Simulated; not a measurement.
Geometry relaxation of C48NO (part 2 of 5)

C48NO (slab, 50 atoms in the cell); DFT PBE+D3(BJ), scalar-relativistic, plane waves, PAW, spin-polarised; cutoff 420 eV, 3×2×1 k-mesh, Gaussian smearing of 0.05 eV, collinear spins. The structure derives from an entry of the Crystallography Open Database. The input holds or restrains some coordinates. It belongs to a series of runs on one base structure; here: 1 NO a cell, upright, over a hollow C-C-C site.

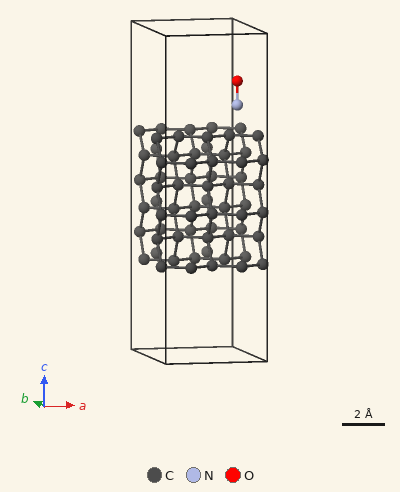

**Figure 1.** The geometry at step 1 of the log (ball-and-stick view of the cell of the calculation, with the vacuum cut short, seen slightly off an axis).

### The program's output, continued
```
SCF iter   1: F=—  HF=-12983.682673 eV  |F-HF|=—  |Δ(HF+E_count)|=         —  Δρ=4.10e-2 (↑4.10e-2 ↓3.95e-2)  dr2=5.34e1  dr2_m=3.96e-1  M=0.002 μB ∫|m|=0.360 μB  β_m=0.30  ethr=3.10e-3  p=0.000 e·Å  D=1.09e-7 V/Å  ΔV_dip=-0.00 eV  dr2_dipole=3.92e-1  V_vac-E_F(+/−)=8.31/8.31 eV  ⟨swp⟩=7.4  Hψ=7009  notcnv=0  defer=208
efield: sawtooth ramp at fractional position 0.9696 (placed from the atoms, in the widest stretch of the axis that holds none; the zero of the levels goes with the place), width 0.0400; the density the first Hamiltonian is built on has a dipole p = 0.000 e·Å; the dipole correction subtracts the counter field D = 1.09e-7 V/Å, which shifts the + side's vacuum level by -0.00 eV against the − side's; the planar-averaged density in the ramp window peaks in size at 3.9e-7 e/Å³
preconditioner: auto → Resta (q_TF=auto, 2.124 Å⁻¹)  ε∞=2.2  [insulator: Δε(μ)=0.146 eV  Ē_g=16.028 eV  σ=0.050 eV  W_gap=0.96  n_scr=134 (ndim 8)  ℏωp=17.5 eV  f_vac=0.600  D(μ)=1.13/eV (n_scr^D=2)  ε∞_Penn≈2.2  vacuum switching on, ρ_ref=1.9e-2 e/Å³]
spin=Collinear: Resta preconditioning applied to the charge; magnetization (m = ρ↑ − ρ↓) channel mixes plain (no charge-response kernel on spin).
SCF iter   2: F=—  HF=-12974.048010 eV  |F-HF|=—  |Δ(HF+E_count)|=    9.63e0  Δρ=2.95e-2 (↑2.95e-2 ↓2.94e-2)  dr2=5.37e1  dr2_m=1.04e-1  M=0.455 μB ∫|m|=0.709 μB  β_m=0.30  ethr=3.10e-3  p=0.380 e·Å  D=7.56e-2 V/Å  ΔV_dip=-1.92 eV  dr2_dipole=1.59e1  V_vac-E_F(+/−)=5.54/7.46 eV  ⟨swp⟩=3.0  Hψ=2149  notcnv=0  defer=332  κ⁻¹=1.0e0(r=1)
preconditioner: auto → LDOS  [metal: Δε(μ)=0.005 eV  Ē_g=15.803 eV  σ=0.050 eV  W_gap=0.06  n_scr=134 (ndim 8)  ℏωp=17.5 eV  f_vac=0.602  D(μ)=18.97/eV (n_scr^D=120)]
spin=Collinear: LDOS preconditioning applied to the charge; magnetization (m = ρ↑ − ρ↓) channel mixes plain (no charge-response kernel on spin).
SCF iter   3: F=—  HF=-12972.488618 eV  |F-HF|=—  |Δ(HF+E_count)|=    1.56e0  Δρ=2.39e-2 (↑2.39e-2 ↓2.28e-2)  dr2=1.88e1  dr2_m=1.60e-1  M=0.030 μB ∫|m|=0.281 μB  β_m=0.30  ethr=3.10e-3  p=0.171 e·Å  D=3.40e-2 V/Å  ΔV_dip=-0.87 eV  dr2_dipole=1.30e-1  V_vac-E_F(+/−)=6.65/7.52 eV  ⟨swp⟩=3.0  Hψ=1718  notcnv=0  defer=328  κ⁻¹=2.6e-2(r=2)
SCF iter   4: F=—  HF=-12968.768786 eV  |F-HF|=—  |Δ(HF+E_count)|=    3.72e0  Δρ=1.40e-2 (↑1.40e-2 ↓1.35e-2)  dr2=3.55e1  dr2_m=4.46e-2  M=0.461 μB ∫|m|=0.665 μB  β_m=0.30  ethr=3.10e-3  p=0.434 e·Å  D=8.63e-2 V/Å  ΔV_dip=-2.20 eV  dr2_dipole=1.50e1  V_vac-E_F(+/−)=4.37/6.57 eV  ⟨swp⟩=3.0  Hψ=2376  notcnv=0  defer=334  κ⁻¹=1.3e-3(r=3)
SCF iter   5: F=—  HF=-12968.002243 eV  |F-HF|=—  |Δ(HF+E_count)|=   7.67e-1  Δρ=4.96e-3 (↑4.96e-3 ↓3.84e-3)  dr2=8.63e-1  dr2_m=4.65e-2  M=0.180 μB ∫|m|=0.349 μB  β_m=0.30  ethr=3.10e-3  p=0.292 e·Å  D=5.80e-2 V/Å  ΔV_dip=-1.48 eV  dr2_dipole=5.87e-5  V_vac-E_F(+/−)=5.06/6.53 eV  ⟨swp⟩=2.4  Hψ=1272  notcnv=0  defer=331  κ⁻¹=3.3e-4(r=4)
SCF iter   6: F=—  HF=-12968.017649 eV  |F-HF|=—  |Δ(HF+E_count)|=   1.54e-2  Δρ=3.08e-3 (↑3.08e-3 ↓2.08e-3)  dr2=8.73e-1  dr2_m=2.96e-2  M=0.183 μB ∫|m|=0.343 μB  β_m=0.30  ethr=4.25e-4  p=0.280 e·Å  D=5.57e-2 V/Å  ΔV_dip=-1.42 eV  dr2_dipole=2.69e-1  V_vac-E_F(+/−)=4.96/6.38 eV  ⟨swp⟩=2.2  Hψ=1940  notcnv=0  defer=329  κ⁻¹=1.2e-4(r=5)
SCF iter   7: F=—  HF=-12968.007967 eV  |F-HF|=—  |Δ(HF+E_count)|=   9.68e-3  Δρ=2.30e-3 (↑2.30e-3 ↓1.61e-3)  dr2=2.42e-1  dr2_m=1.71e-2  M=0.258 μB ∫|m|=0.391 μB  β_m=0.30  ethr=4.25e-4  p=0.286 e·Å  D=5.68e-2 V/Å  ΔV_dip=-1.45 eV  dr2_dipole=4.06e-2  V_vac-E_F(+/−)=4.91/6.36 eV  ⟨swp⟩=1.0  Hψ=1144  notcnv=0  defer=329  κ⁻¹=4.9e-5(r=6)
SCF iter   8: F=—  HF=-12968.033622 eV  |F-HF|=—  |Δ(HF+E_count)|=   2.57e-2  Δρ=3.55e-3 (↑3.55e-3 ↓1.78e-3)  dr2=9.19e-1  dr2_m=2.73e-2  M=0.611 μB ∫|m|=0.708 μB  β_m=1.00  ethr=1.19e-4  p=0.296 e·Å  D=5.88e-2 V/Å  ΔV_dip=-1.50 eV  dr2_dipole=4.20e-1  V_vac-E_F(+/−)=4.72/6.21 eV  ⟨swp⟩=2.0  Hψ=1295  notcnv=0  defer=329  κ⁻¹=7.8e-6(r=7)
SCF iter   9: F=—  HF=-12968.063562 eV  |F-HF|=—  |Δ(HF+E_count)|=   2.99e-2  Δρ=3.75e-3 (↑3.75e-3 ↓2.05e-3)  dr2=1.38e0  dr2_m=2.14e-2  M=0.963 μB ∫|m|=1.108 μB  β_m=1.00  ethr=1.19e-4  p=0.286 e·Å  D=5.69e-2 V/Å  ΔV_dip=-1.45 eV  dr2_dipole=6.26e-1  V_vac-E_F(+/−)=4.75/6.19 eV  ⟨swp⟩=2.0  Hψ=1567  notcnv=0  defer=329  κ⁻¹=5.4e-6(r=8)
SCF iter  10: F=—  HF=-12968.095844 eV  |F-HF|=—  |Δ(HF+E_count)|=   3.23e-2  Δρ=3.30e-3 (↑3.30e-3 ↓2.86e-3)  dr2=1.41e0  dr2_m=1.79e-2  M=1.256 μB ∫|m|=1.542 μB  β_m=1.00  ethr=1.19e-4  p=0.288 e·Å  D=5.71e-2 V/Å  ΔV_dip=-1.45 eV  dr2_dipole=6.25e-1  V_vac-E_F(+/−)=4.74/6.19 eV  ⟨swp⟩=1.9  Hψ=1155  notcnv=0  defer=329  κ⁻¹=7.7e-6(r=8)
SCF iter  11: F=—  HF=-12968.126502 eV  |F-HF|=—  |Δ(HF+E_count)|=   3.07e-2  Δρ=3.16e-3 (↑3.01e-3 ↓3.16e-3)  dr2=1.29e0  dr2_m=2.37e-2  M=1.548 μB ∫|m|=2.024 μB  β_m=1.00  ethr=1.19e-4  p=0.284 e·Å  D=5.64e-2 V/Å  ΔV_dip=-1.44 eV  dr2_dipole=5.68e-1  V_vac-E_F(+/−)=4.74/6.18 eV  ⟨swp⟩=2.0  Hψ=1082  notcnv=0  defer=329  κ⁻¹=1.2e-5(r=8)
SCF iter  12: F=—  HF=-12968.177109 eV  |F-HF|=—  |Δ(HF+E_count)|=   5.06e-2  Δρ=3.30e-3 (↑3.04e-3 ↓3.30e-3)  dr2=1.12e0  dr2_m=3.19e-2  M=1.772 μB ∫|m|=2.567 μB  β_m=1.20  ethr=1.19e-4  p=0.281 e·Å  D=5.58e-2 V/Å  ΔV_dip=-1.42 eV  dr2_dipole=4.80e-1  V_vac-E_F(+/−)=4.77/6.19 eV  ⟨swp⟩=2.0  Hψ=988  notcnv=0  defer=329
Mixer restart at iter 12: flushing history
spin-set hold released at iteration 12 (site moments contracting): the magnetisation degrees of freedom join the quasi-Newton model from the next iteration; the mixer history was flushed
SCF iter  13: F=—  HF=-12968.221102 eV  |F-HF|=—  |Δ(HF+E_count)|=   4.40e-2  Δρ=3.09e-3 (↑2.53e-3 ↓3.09e-3)  dr2=3.70e-1  dr2_m=4.72e-2  M=1.757 μB ∫|m|=3.297 μB  β_m=0.65  ethr=1.19e-4  p=0.252 e·Å  D=5.00e-2 V/Å  ΔV_dip=-1.27 eV  dr2_dipole=1.52e-1  V_vac-E_F(+/−)=4.90/6.17 eV  ⟨swp⟩=2.5  Hψ=1385  notcnv=0  defer=329
density mixer auto → msr1: a metal under ldos (density of states about μ 0.78 of a free-electron gas's, 134 screened modes)
SCF iter  14: F=—  HF=-12968.464507 eV  |F-HF|=—  |Δ(HF+E_count)|=   2.43e-1  Δρ=3.61e-3 (↑3.61e-3 ↓2.10e-3)  dr2=2.74e-1  dr2_m=4.86e-2  M=1.574 μB ∫|m|=4.733 μB  β_m=0.82  ethr=1.19e-4  p=0.192 e·Å  D=3.82e-2 V/Å  ΔV_dip=-0.97 eV  dr2_dipole=3.37e-2  V_vac-E_F(+/−)=5.00/5.97 eV  ⟨swp⟩=3.4  Hψ=2208  notcnv=0  defer=330
SCF iter  15: F=—  HF=-12968.459665 eV  |F-HF|=—  |Δ(HF+E_count)|=   4.84e-3  Δρ=2.33e-3 (↑2.33e-3 ↓1.97e-3)  dr2=8.49e-2  dr2_m=3.20e-2  M=1.468 μB ∫|m|=4.569 μB  β_m=0.89  ethr=1.19e-4  p=0.183 e·Å  D=3.63e-2 V/Å  ΔV_dip=-0.92 eV  dr2_dipole=2.29e-2  V_vac-E_F(+/−)=4.92/5.85 eV  ⟨swp⟩=2.8  Hψ=1510  notcnv=0  defer=330
SCF iter  16: F=—  HF=-12968.498073 eV  |F-HF|=—  |Δ(HF+E_count)|=   3.84e-2  Δρ=2.24e-3 (↑2.24e-3 ↓2.02e-3)  dr2=6.06e-2  dr2_m=3.15e-2  M=1.394 μB ∫|m|=4.895 μB  β_m=0.54  ethr=4.18e-5  p=0.196 e·Å  D=3.89e-2 V/Å  ΔV_dip=-0.99 eV  dr2_dipole=1.18e-2  V_vac-E_F(+/−)=4.84/5.83 eV  ⟨swp⟩=2.4  Hψ=1768  notcnv=0  defer=330
SCF iter  17: F=—  HF=-12968.578495 eV  |F-HF|=—  |Δ(HF+E_count)|=   8.04e-2  Δρ=2.33e-3 (↑2.33e-3 ↓1.19e-3)  dr2=7.29e-2  dr2_m=2.32e-2  M=1.261 μB ∫|m|=5.631 μB  β_m=0.94  ethr=2.98e-5  p=0.181 e·Å  D=3.59e-2 V/Å  ΔV_dip=-0.91 eV  dr2_dipole=1.90e-2  V_vac-E_F(+/−)=4.83/5.74 eV  ⟨swp⟩=3.0  Hψ=1947  notcnv=0  defer=331
SCF iter  18: F=—  HF=-12968.649919 eV  |F-HF|=—  |Δ(HF+E_count)|=   7.14e-2  Δρ=3.43e-3 (↑3.43e-3 ↓3.27e-3)  dr2=1.98e-2  dr2_m=9.10e-2  M=0.717 μB ∫|m|=6.177 μB  β_m=0.40  ethr=2.98e-5  p=0.168 e·Å  D=3.34e-2 V/Å  ΔV_dip=-0.85 eV  dr2_dipole=1.68e-3  V_vac-E_F(+/−)=4.85/5.70 eV  ⟨swp⟩=2.9  Hψ=2019  notcnv=0  defer=332
SCF iter  19: F=-12968.657094 eV  HF=-12968.585122 eV  |F-HF|=7.20e-2  |Δ(HF+E_count)|=   6.48e-2  Δρ=3.33e-3 (↑3.33e-3 ↓3.08e-3)  dr2=2.13e-2  dr2_m=8.41e-2  M=0.801 μB ∫|m|=5.419 μB  β_m=0.81  ethr=9.77e-6  p=0.181 e·Å  D=3.59e-2 V/Å  ΔV_dip=-0.91 eV  dr2_dipole=5.05e-3  V_vac-E_F(+/−)=4.88/5.79 eV  ⟨swp⟩=3.0  Hψ=2468  notcnv=0  defer=332
SCF iter  20: F=-12968.776192 eV  HF=-12968.895998 eV  |F-HF|=1.20e-1  |Δ(HF+E_count)|=   3.11e-1  Δρ=3.03e-3 (↑3.03e-3 ↓2.09e-3)  dr2=1.37e-1  dr2_m=5.14e-2  M=0.483 μB ∫|m|=6.964 μB  β_m=0.99  ethr=9.77e-6  p=0.159 e·Å  D=3.16e-2 V/Å  ΔV_dip=-0.80 eV  dr2_dipole=5.01e-2  V_vac-E_F(+/−)=4.85/5.65 eV  ⟨swp⟩=4.2  Hψ=2875  notcnv=0  defer=333
SCF iter  21: F=-12968.887256 eV  HF=-12968.941983 eV  |F-HF|=5.47e-2  |Δ(HF+E_count)|=   4.60e-2  Δρ=2.28e-3 (↑1.90e-3 ↓2.28e-3)  dr2=8.46e-2  dr2_m=3.10e-2  M=0.342 μB ∫|m|=7.798 μB  β_m=0.91  ethr=9.77e-6  p=0.140 e·Å  D=2.79e-2 V/Å  ΔV_dip=-0.71 eV  dr2_dipole=1.82e-2  V_vac-E_F(+/−)=4.84/5.55 eV  ⟨swp⟩=4.4  Hψ=2850  notcnv=0  defer=332
SCF iter  22: F=-12968.944509 eV  HF=-12968.985220 eV  |F-HF|=4.07e-2  |Δ(HF+E_count)|=   4.32e-2  Δρ=1.15e-3 (↑1.10e-3 ↓1.15e-3)  dr2=4.53e-2  dr2_m=7.44e-3  M=0.360 μB ∫|m|=7.224 μB  β_m=0.75  ethr=9.77e-6  p=0.121 e·Å  D=2.40e-2 V/Å  ΔV_dip=-0.61 eV  dr2_dipole=8.08e-3  V_vac-E_F(+/−)=4.85/5.46 eV  ⟨swp⟩=3.1  Hψ=2811  notcnv=0  defer=332
SCF iter  23: F=-12968.952738 eV  HF=-12968.981343 eV  |F-HF|=2.86e-2  |Δ(HF+E_count)|=   3.88e-3  Δρ=1.04e-3 (↑1.04e-3 ↓6.91e-4)  dr2=2.71e-2  dr2_m=5.82e-3  M=0.378 μB ∫|m|=7.166 μB  β_m=0.78  ethr=9.77e-6  p=0.133 e·Å  D=2.64e-2 V/Å  ΔV_dip=-0.67 eV  dr2_dipole=1.05e-2  V_vac-E_F(+/−)=4.85/5.52 eV  ⟨swp⟩=3.0  Hψ=1965  notcnv=0  defer=332
SCF iter  24: F=-12968.977293 eV  HF=-12968.989911 eV  |F-HF|=1.26e-2  |Δ(HF+E_count)|=   8.57e-3  Δρ=6.41e-4 (↑3.23e-4 ↓6.41e-4)  dr2=1.11e-2  dr2_m=1.61e-3  M=0.354 μB ∫|m|=7.429 μB  β_m=0.70  ethr=9.77e-6  p=0.118 e·Å  D=2.35e-2 V/Å  ΔV_dip=-0.60 eV  dr2_dipole=3.78e-3  V_vac-E_F(+/−)=4.85/5.45 eV  ⟨swp⟩=3.0  Hψ=2023  notcnv=0  defer=332
SCF iter  25: F=-12968.982356 eV  HF=-12968.988075 eV  |F-HF|=5.72e-3  |Δ(HF+E_count)|=   1.84e-3  Δρ=6.38e-4 (↑4.12e-4 ↓6.38e-4)  dr2=6.39e-3  dr2_m=2.18e-3  M=0.353 μB ∫|m|=7.453 μB  β_m=0.60  ethr=5.48e-6  p=0.113 e·Å  D=2.25e-2 V/Å  ΔV_dip=-0.57 eV  dr2_dipole=2.12e-3  V_vac-E_F(+/−)=4.86/5.43 eV  ⟨swp⟩=1.8  Hψ=1154  notcnv=0  defer=331
SCF iter  26: F=-12968.983096 eV  HF=-12968.982650 eV  |F-HF|=4.46e-4  |Δ(HF+E_count)|=   5.42e-3  Δρ=7.88e-4 (↑7.88e-4 ↓6.91e-4)  dr2=4.12e-3  dr2_m=4.43e-3  M=0.365 μB ∫|m|=7.260 μB  β_m=0.56  ethr=3.15e-6  p=0.117 e·Å  D=2.33e-2 V/Å  ΔV_dip=-0.59 eV  dr2_dipole=1.42e-3  V_vac-E_F(+/−)=4.86/5.45 eV  ⟨swp⟩=3.4  Hψ=2504  notcnv=0  defer=331
SCF iter  27: F=-12968.990399 eV  HF=-12968.990066 eV  |F-HF|=3.32e-4  |Δ(HF+E_count)|=   7.42e-3  Δρ=2.93e-4 (↑2.93e-4 ↓2.63e-4)  dr2=4.60e-4  dr2_m=6.25e-4  M=0.354 μB ∫|m|=7.340 μB  β_m=0.66  ethr=2.03e-6  p=0.111 e·Å  D=2.20e-2 V/Å  ΔV_dip=-0.56 eV  dr2_dipole=1.35e-4  V_vac-E_F(+/−)=4.86/5.42 eV  ⟨swp⟩=2.9  Hψ=1818  notcnv=0  defer=331
SCF iter  28: F=-12968.991357 eV  HF=-12968.991365 eV  |F-HF|=8.12e-6  |Δ(HF+E_count)|=   1.30e-3  Δρ=4.40e-5 (↑3.80e-5 ↓4.40e-5)  dr2=2.71e-5  dr2_m=1.16e-5  M=0.348 μB ∫|m|=7.388 μB  β_m=0.77  ethr=2.26e-7  p=0.107 e·Å  D=2.13e-2 V/Å  ΔV_dip=-0.54 eV  dr2_dipole=2.78e-6  V_vac-E_F(+/−)=4.86/5.40 eV  ⟨swp⟩=3.0  Hψ=2584  notcnv=0  defer=331
SCF iter  29: F=-12968.991380 eV  HF=-12968.991385 eV  |F-HF|=4.49e-6  |Δ(HF+E_count)|=   1.94e-5  Δρ=2.43e-5 (↑2.43e-5 ↓1.94e-5)  dr2=1.25e-5  dr2_m=2.63e-6  M=0.347 μB ∫|m|=7.383 μB  ethr=1.34e-8  p=0.107 e·Å  D=2.13e-2 V/Å  ΔV_dip=-0.54 eV  dr2_dipole=6.46e-7  V_vac-E_F(+/−)=4.86/5.40 eV  ⟨swp⟩=49.1  Hψ=20564  notcnv=0
at 2 of the mixer's solves, the last at iteration 19, it left a direction of its history that read negative out of its fit and stepped the other way along it
SCF 1 converged in 29 iterations: F = -12968.991380 eV  dr2 = 1.25e-5
  greatest PAW one-centre occupation: 0.888 electrons in one spin orbital (limit 2), on the O atom at site 49 (counted from 0), in its partial waves of l = 0
relax step   1: F+E_penalty+E_count = -12968.99138036 eV  Δ(F+E_penalty+E_count) = +0.000e0 eV  max|allowed force component| = 9.924e-1 eV/Å  Δτ_max = 0.0000 Å  (29 SCF iters, dr2 threshold 4.00e-5 eV, accepted)
Initial density: handed on by an earlier stage of this run
Starting moments: Σ|m| = 1 μB on 1 of 50 sites; this step starts from the density that it was given
Initial wavefunctions: those handed on with the density
iter 1 solved again at ethr=7.35e-5 eV; its pass at ethr=3.10e-3 eV (dr2=1.49e-1 eV) is discarded
```

Timing: the PBE+D3(BJ) relaxation behind this (50 atoms in its input) took 3 min on 4 threads of AMD EPYC 9R45 (Zen 5), with a peak memory of 3.1 GiB. Launch command: `dft run input.yaml --threads 4 --pin off --max-ram 12288MiB --backend cpu --events-out ev --progress --plain --runs-dir out`. The host was shared, so the time is rough. The program was a development build.
